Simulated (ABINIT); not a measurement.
Phonon calculation of Al (part 2 of 2)

Continued. System: Al (P-1, 2 atoms in the cell). Method: Kohn-Sham DFT of a periodic cell, PBE with D3, PseudoDojo NC SR PBE v0.4.1 standard, no spin polarisation (ABINIT 10.8.3); cutoff 544.23 eV, 12×12×8 k-mesh, fermi-dirac of 0.0272 eV. The structure derives from a Materials Project entry.

Geometry of the input (Å; fractional positions):
```
-1.4063  1.8857  1.6638
1.5025  -1.6838  1.5580
2.6055  3.2662  0.2982
Al 0.0063  0.0046  0.0070
Al 0.4937  0.4954  0.4930
```

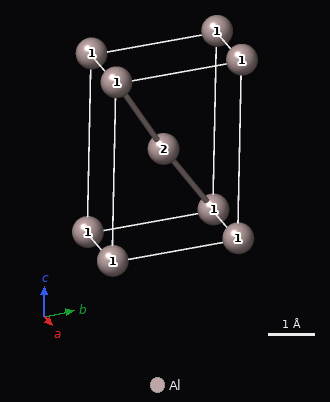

Figure 1. The structure (ball-and-stick view of the cell of the calculation, set on other vectors, seen slightly off an axis; atoms are numbered from 1 in the order of the input).

The program's output, continued:
```
 getcut: wavevector=  0.0000  0.0000  0.0000  ngfft=  24  24  32
         ecut(hartree)=     20.000   => boxcut(ratio)=   2.00887
--------------------------------------------------------------------------------

 ==>  initialize data related to q vector <==

 The list of irreducible perturbations for this q vector is:
    1)    idir= 1    ipert=   1
    2)    idir= 2    ipert=   1
    3)    idir= 3    ipert=   1

================================================================================

 The perturbation idir=   1  ipert=   2 is
 symmetric of a previously calculated perturbation.
 So, its SCF calculation is not needed.

 The perturbation idir=   2  ipert=   2 is
 symmetric of a previously calculated perturbation.
 So, its SCF calculation is not needed.

 The perturbation idir=   3  ipert=   2 is
 symmetric of a previously calculated perturbation.
 So, its SCF calculation is not needed.

--------------------------------------------------------------------------------
 Perturbation wavevector (in red.coord.)   0.000000  0.000000  0.000000
 Perturbation : displacement of atom   1   along direction   1
 The set of symmetries contains only one element for this perturbation.
 symkpt : not enough symmetry to change the number of k points.

--------------------------------------------------------------------------------

--------------------------------------------------------------------------------

 dfpt_looppert : total number of electrons, from k and k+q
  fully or partially occupied states are    6.000000E+00 and    6.000000E+00.
 Initialisation of the first-order wave-functions :
  ireadwf=   0

--- !BeginCycle
iteration_state: {dtset: 2, }
solver: {iscf: 7, nstep: 80, nline: 4, wfoptalg: 0, }
tolerances: {tolvrs: 1.00E-11, }
...

     iter   2DEtotal(Ha)        deltaE(Ha) residm    vres2
-ETOT  1  0.21321572522858     -1.329E+01 6.391E-01 3.723E+01
 ETOT  2  0.20419635789043     -9.019E-03 1.024E-01 2.977E+01
 ETOT  3  0.19166743070612     -1.253E-02 7.342E-03 1.261E+00
 ETOT  4  0.19137686391169     -2.906E-04 1.943E-03 4.517E-01
 ETOT  5  0.19119138648955     -1.855E-04 1.557E-04 1.476E-03
 ETOT  6  0.19119129602474     -9.046E-08 4.112E-05 1.295E-03
 ETOT  7  0.19119074418706     -5.518E-07 3.471E-06 5.016E-06
 ETOT  8  0.19119074342091     -7.661E-10 1.019E-06 3.790E-06
 ETOT  9  0.19119074199094     -1.430E-09 9.678E-08 1.543E-08
 ETOT 10  0.19119074198862     -2.318E-12 2.588E-08 1.063E-08
 ETOT 11  0.19119074198460     -4.023E-12 2.623E-09 5.823E-11
 ETOT 12  0.19119074198451     -8.882E-14 6.697E-10 4.116E-11
 ETOT 13  0.19119074198450     -3.553E-15 1.053E-10 4.014E-13

 At SCF step   13       vres2   =  4.01E-13 < tolvrs=  1.00E-11 =>converged.
================================================================================

 ----iterations are completed or convergence reached----

 Mean square residual over all n,k,spin=   50.490E-15; max=  10.530E-11

 2DEtotal=    0.1911907420E+00 Ha. Also 2DEtotal=    0.520256512680E+01 eV
    (2DErelax=   -1.3310216463E+01 Ha. 2DEnonrelax=    1.3501407205E+01 Ha)
    (  non-var. 2DEtotal :    1.9119073969E-01 Ha)

--------------------------------------------------------------------------------
 Perturbation wavevector (in red.coord.)   0.000000  0.000000  0.000000
 Perturbation : displacement of atom   1   along direction   2
 The set of symmetries contains only one element for this perturbation.
 symkpt : not enough symmetry to change the number of k points.

--------------------------------------------------------------------------------

--------------------------------------------------------------------------------

 dfpt_looppert : total number of electrons, from k and k+q
  fully or partially occupied states are    6.000000E+00 and    6.000000E+00.
 Initialisation of the first-order wave-functions :
  ireadwf=   0

--- !BeginCycle
iteration_state: {dtset: 2, }
solver: {iscf: 7, nstep: 80, nline: 4, wfoptalg: 0, }
tolerances: {tolvrs: 1.00E-11, }
...

     iter   2DEtotal(Ha)        deltaE(Ha) residm    vres2
-ETOT  1  0.76466896538466     -1.243E+01 5.170E-01 2.363E+01
 ETOT  2  0.75678868021794     -7.880E-03 1.049E-01 1.921E+01
 ETOT  3  0.74762549044593     -9.163E-03 2.143E-03 4.445E-01
 ETOT  4  0.74751872998683     -1.068E-04 6.810E-04 2.361E-01
 ETOT  5  0.74740434612440     -1.144E-04 5.107E-05 2.488E-03
 ETOT  6  0.74740430734878     -3.878E-08 1.503E-05 2.436E-03
 ETOT  7  0.74740320551648     -1.102E-06 2.058E-06 8.776E-06
 ETOT  8  0.74740320428100     -1.235E-09 5.944E-07 5.821E-06
 ETOT  9  0.74740320211084     -2.170E-09 8.820E-08 2.422E-08
 ETOT 10  0.74740320210704     -3.801E-12 2.393E-08 1.369E-08
 ETOT 11  0.74740320210224     -4.794E-12 3.795E-09 6.308E-11
 ETOT 12  0.74740320210223     -8.882E-15 9.946E-10 5.453E-11
 ETOT 13  0.74740320210228      5.329E-14 1.630E-10 2.699E-13

 At SCF step   13       vres2   =  2.70E-13 < tolvrs=  1.00E-11 =>converged.
================================================================================

 ----iterations are completed or convergence reached----

 Mean square residual over all n,k,spin=   38.525E-15; max=  16.302E-11

 2DEtotal=    0.7474032021E+00 Ha. Also 2DEtotal=    0.203378772139E+02 eV
    (2DErelax=   -1.2442495076E+01 Ha. 2DEnonrelax=    1.3189898278E+01 Ha)
    (  non-var. 2DEtotal :    7.4740320347E-01 Ha)

--------------------------------------------------------------------------------
 Perturbation wavevector (in red.coord.)   0.000000  0.000000  0.000000
 Perturbation : displacement of atom   1   along direction   3
 The set of symmetries contains only one element for this perturbation.
 symkpt : not enough symmetry to change the number of k points.

--------------------------------------------------------------------------------

--------------------------------------------------------------------------------

 dfpt_looppert : total number of electrons, from k and k+q
  fully or partially occupied states are    6.000000E+00 and    6.000000E+00.
 Initialisation of the first-order wave-functions :
  ireadwf=   0

--- !BeginCycle
iteration_state: {dtset: 2, }
solver: {iscf: 7, nstep: 80, nline: 4, wfoptalg: 0, }
tolerances: {tolvrs: 1.00E-11, }
...

     iter   2DEtotal(Ha)        deltaE(Ha) residm    vres2
-ETOT  1   8.3898643962779     -4.727E+01 3.328E+00 4.393E+03
 ETOT  2   7.9678580334175     -4.220E-01 3.298E-01 3.468E+03
 ETOT  3   6.6232604284511     -1.345E+00 1.446E-02 4.328E+02
 ETOT  4   6.4339159061027     -1.893E-01 6.407E-03 2.079E+00
 ETOT  5   6.4329778589683     -9.380E-04 3.496E-04 1.501E-02
 ETOT  6   6.4329787035939      8.446E-07 5.803E-05 1.654E-02
 ETOT  7   6.4329703136903     -8.390E-06 1.182E-05 8.185E-05
 ETOT  8   6.4329702926829     -2.101E-08 2.303E-06 3.039E-05
 ETOT  9   6.4329702822754     -1.041E-08 4.893E-07 5.115E-07
 ETOT 10   6.4329702821098     -1.656E-10 1.021E-07 1.272E-07
 ETOT 11   6.4329702820551     -5.467E-11 2.221E-08 3.012E-09
 ETOT 12   6.4329702820540     -1.165E-12 4.765E-09 2.086E-10
 ETOT 13   6.4329702820537     -2.274E-13 1.049E-09 6.603E-12

 At SCF step   13       vres2   =  6.60E-12 < tolvrs=  1.00E-11 =>converged.
================================================================================

 ----iterations are completed or convergence reached----

 Mean square residual over all n,k,spin=   25.630E-14; max=  10.486E-10

 2DEtotal=    0.6432970282E+01 Ha. Also 2DEtotal=    0.175050039054E+03 eV
    (2DErelax=   -4.9223432886E+01 Ha. 2DEnonrelax=    5.5656403168E+01 Ha)
    (  non-var. 2DEtotal :    6.4329703005E+00 Ha)

================================================================================

 ---- first-order wavefunction calculations are completed ----

 ==> Compute Derivative Database <==

  Dynamical matrix, in cartesian coordinates,
   if specified in the inputs, asr has been imposed
     j1       j2             matrix element
  dir pert dir pert     real part    imaginary part

   1    1   1    1         0.0661596622         0.0000000000
   1    1   2    1         0.0541432793        -0.0000000000
   1    1   3    1        -0.0317067864         0.0000000000
   1    1   1    2        -0.0661596622        -0.0000000000
   1    1   2    2        -0.0541432793         0.0000000000
   1    1   3    2         0.0317067864        -0.0000000000

   2    1   1    1         0.0541432793        -0.0000000000
   2    1   2    1         0.0521154709         0.0000000000
   2    1   3    1        -0.0412288430         0.0000000000
   2    1   1    2        -0.0541432793         0.0000000000
   2    1   2    2        -0.0521154709        -0.0000000000
   2    1   3    2         0.0412288430        -0.0000000000

   3    1   1    1        -0.0317067864         0.0000000000
   3    1   2    1        -0.0412288430         0.0000000000
   3    1   3    1         0.0487211740         0.0000000000
   3    1   1    2         0.0317067864        -0.0000000000
   3    1   2    2         0.0412288430        -0.0000000000
   3    1   3    2        -0.0487211740        -0.0000000000

   1    2   1    1        -0.0661596622         0.0000000000
   1    2   2    1        -0.0541432793        -0.0000000000
   1    2   3    1         0.0317067864         0.0000000000
   1    2   1    2         0.0661596622        -0.0000000000
   1    2   2    2         0.0541432793         0.0000000000
   1    2   3    2        -0.0317067864        -0.0000000000

   2    2   1    1        -0.0541432793        -0.0000000000
   2    2   2    1        -0.0521154709         0.0000000000
   2    2   3    1         0.0412288430         0.0000000000
   2    2   1    2         0.0541432793         0.0000000000
   2    2   2    2         0.0521154709        -0.0000000000
   2    2   3    2        -0.0412288430        -0.0000000000

   3    2   1    1         0.0317067864         0.0000000000
   3    2   2    1         0.0412288430         0.0000000000
   3    2   3    1        -0.0487211740         0.0000000000
   3    2   1    2        -0.0317067864        -0.0000000000
   3    2   2    2        -0.0412288430        -0.0000000000
   3    2   3    2         0.0487211740        -0.0000000000

  Phonon wavevector (reduced coordinates) :  0.00000  0.00000  0.00000
 Phonon energies in Hartree :
   0.000000E+00  0.000000E+00  0.000000E+00  1.475508E-04  9.992769E-04
   2.402146E-03
 Phonon frequencies in cm-1    :
   0.000000E+00  0.000000E+00  0.000000E+00  3.238365E+01  2.193159E+02
   5.272100E+02

== END DATASET(S) ==============================================================
================================================================================

 -outvars: echo values of variables after computation  --------
            acell      1.0000000000E+00  1.0000000000E+00  1.0000000000E+00 Bohr
           etotal1    -4.6304100349E+00
           etotal2     6.4329702821E+00
            fcart1    -7.1164160105E-03 -5.4682774526E-03  2.6158153767E-03
                       7.1164160105E-03  5.4682774526E-03 -2.6158153767E-03
            fcart2     0.0000000000E+00  0.0000000000E+00  0.0000000000E+00
                       0.0000000000E+00  0.0000000000E+00  0.0000000000E+00
            rprim     -2.6575548437E+00  3.5635385673E+00  3.1441619097E+00
                       2.8393636745E+00 -3.1818444470E+00  2.9442766391E+00
                       4.9237601626E+00  6.1722246777E+00  5.6350293220E-01
           strten1    -3.9065510758E-04 -5.5612259810E-04 -3.4486384136E-04
                       4.0081240941E-04  2.0235332528E-04 -3.2814345250E-04
           strten2     0.0000000000E+00  0.0000000000E+00  0.0000000000E+00
                       0.0000000000E+00  0.0000000000E+00  0.0000000000E+00
           xangst      1.6324904814E-02  2.7095038557E-02  1.9807578316E-02
                       1.3345504743E+00  1.7069971953E+00  1.7402203405E+00
             xred      6.3271800000E-03  4.6127300000E-03  7.0204900000E-03
                       4.9367282000E-01  4.9538727000E-01  4.9297951000E-01
 Calculation completed.
```

File anaddb.abo:
```
.Version 10.8.3 of ANADDB
================================================================================

 -outvars_anaddb: echo values of input variables ----------------------

 Miscellaneous information :
       eivec         1
         asr         2
      chneut         0
 First list of wavevector (reduced coord.) :
       nph1l         1
       qph1l
                     0.00000000E+00  0.00000000E+00  0.00000000E+00    1.000E+00

================================================================================

 read the DDB information and perform some checks

  ==== Info on the Cryst% object ====
 Real(R)+Recip(G) space primitive vectors, cartesian coordinates (Bohr,Bohr^-1):
 R(1)= -2.6575548  3.5635386  3.1441619  G(1)= -0.0981699  0.0634132  0.1632017
 R(2)=  2.8393637 -3.1818444  2.9442766  G(2)=  0.0855467 -0.0834827  0.1669249
 R(3)=  4.9237602  6.1722247  0.5635029  G(3)=  0.1007787  0.0823683 -0.0081732
 Unit cell volume ucvol=  2.0337915E+02 bohr^3
 Angles (23,13,12)=  9.55954203E+01  7.56507694E+01  1.09949217E+02 degrees
 Time-reversal symmetry is present
 Reduced atomic positions [iatom, xred, symbol]:
    1)    0.0063272  0.0046127  0.0070205  Al
    2)    0.4936728  0.4953873  0.4929795  Al

 DDB file with 3 blocks has been read.

================================================================================

 Treat the first list of vectors

  Phonon wavevector (reduced coordinates) :  0.00000  0.00000  0.00000
 Phonon energies in Hartree :
   0.000000E+00  0.000000E+00  0.000000E+00  1.475508E-04  9.992769E-04
   2.402146E-03
 Phonon frequencies in cm-1    :
   0.000000E+00  0.000000E+00  0.000000E+00  3.238365E+01  2.193159E+02
   5.272100E+02

 Eigendisplacements
 (will be given, for each mode : in cartesian coordinates
   for each atom the real part of the displacement vector,
   then the imaginary part of the displacement vector - absolute values smaller than 1.0d-7 are set to zero)
  Mode number    1   Energy    0.000000E+00
 Attention : low frequency mode.
   (Could be unstable or acoustic mode)
   1  0.00000000E+00  0.00000000E+00 -3.18839113E-03
      0.00000000E+00  0.00000000E+00  0.00000000E+00
   2  0.00000000E+00  0.00000000E+00 -3.18839113E-03
      0.00000000E+00  0.00000000E+00  0.00000000E+00
  Mode number    2   Energy    0.000000E+00
 Attention : low frequency mode.
   (Could be unstable or acoustic mode)
   1  0.00000000E+00 -3.18839113E-03  0.00000000E+00
      0.00000000E+00  0.00000000E+00  0.00000000E+00
   2  0.00000000E+00 -3.18839113E-03  0.00000000E+00
      0.00000000E+00  0.00000000E+00  0.00000000E+00
  Mode number    3   Energy    0.000000E+00
 Attention : low frequency mode.
   (Could be unstable or acoustic mode)
   1  3.18839113E-03  0.00000000E+00  0.00000000E+00
      0.00000000E+00  0.00000000E+00  0.00000000E+00
   2  3.18839113E-03  0.00000000E+00  0.00000000E+00
      0.00000000E+00  0.00000000E+00  0.00000000E+00
  Mode number    4   Energy    1.475508E-04
   1  1.53355770E-03 -2.54100592E-03 -1.16504406E-03
      0.00000000E+00  0.00000000E+00  0.00000000E+00
   2 -1.53355770E-03  2.54100592E-03  1.16504406E-03
      0.00000000E+00  0.00000000E+00  0.00000000E+00
  Mode number    5   Energy    9.992769E-04
   1  1.93094470E-03  2.08096691E-06  2.53718076E-03
      0.00000000E+00  0.00000000E+00  0.00000000E+00
   2 -1.93094470E-03 -2.08096691E-06 -2.53718076E-03
      0.00000000E+00  0.00000000E+00  0.00000000E+00
  Mode number    6   Energy    2.402146E-03
   1  2.02125984E-03  1.92590824E-03 -1.53987795E-03
      0.00000000E+00  0.00000000E+00  0.00000000E+00
   2 -2.02125984E-03 -1.92590824E-03  1.53987795E-03
      0.00000000E+00  0.00000000E+00  0.00000000E+00

 Analysis of degeneracies and characters (maximum tolerance=1.00E-06 a.u.)
 For each vibration mode, or group of modes if degenerate,
 the characters are given for each symmetry operation (see the list in the log file).
 Symmetry characters of vibration mode #   1
       degenerate with vibration modes #   2 to    3
  3.0 -3.0
 Symmetry characters of vibration mode #   4
  1.0  1.0
 Symmetry characters of vibration mode #   5
  1.0  1.0
 Symmetry characters of vibration mode #   6
  1.0  1.0

================================================================================

 anaddb : the run completed successfully.
```

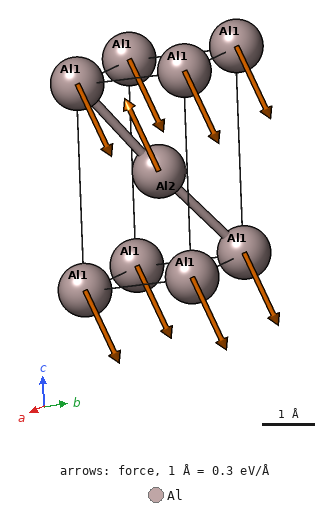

Figure 2. Forces on the atoms as orange arrows (ball-and-stick view of the cell of the calculation, set on other vectors, seen slightly off an axis; atoms are numbered from 1 in the order of the input). The largest act on Al1, Al2 (0.48 eV/Å). The geometry is not a stationary point of this energy.

Summary:

```json
{"quantity": "outcome", "value": "converged"}
{"quantity": "space group (tolerance 0.01 Å)", "value": "P-1 (2)"}
{"quantity": "electrons treated", "value": "6"}
{"quantity": "free energy", "value": "−125.9999 eV"}
{"quantity": "Fermi energy of the self-consistent step", "value": "7.746 eV"}
{"quantity": "gap on the k-point mesh", "value": "none (metallic)"}
{"quantity": "pressure", "value": "12.67 GPa"}
{"quantity": "largest force (length of the vector)", "value": "0.481 eV/Å"}
{"quantity": "wall time", "value": "9 min"}
{"quantity": "peak memory", "value": "0.33 GiB"}
```

Remarks:

Settings noted for this run: diemix set to 0.1; width set to 0.0272 (from 0.2). Points of doubt noted for this run: atoms not at rest. The cell is under a pressure of 12.7 GPa at this level, so it is not at its volume of zero pressure.

Hardware: one thread of Arm Neoverse V2. The host was shared with other jobs.
